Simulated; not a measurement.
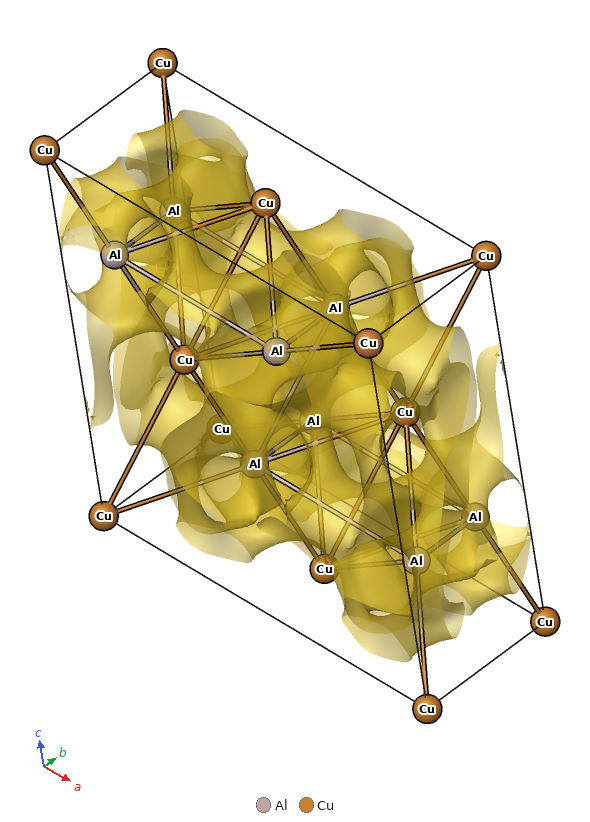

Figure. Al$_{2}$Cu. Isosurface of the electron localisation function at 0.55 (yellow), seen slightly off an axis. Core shells and regions of very low density are left out. Sticks mark near contacts.

Space group P4/mmm; a cell that goes back to a database of computed crystals (as listed there, or changed since), not necessarily the ambient phase; computed without spin polarisation.

The calculation used DFT PBEsol, scalar-relativistic, plane waves, PAW.

In a PAW calculation such maps are meaningful between the atoms, not at the nuclei.

Describe the localisation domains.

Answer. The surface consists of one network that runs through the whole crystal, counted in one cell of 12 atoms. Regions shared between cells count once.

Values along some short contacts:
Al–Cu (2.49 Å): the ELF peaks at about 0.65 between the atoms. Al–Al (2.85 Å): the ELF peaks at about 0.65 between the atoms.

Does the calculation give a band gap?

Answer. It is gapless in this calculation (a metal or semimetal).
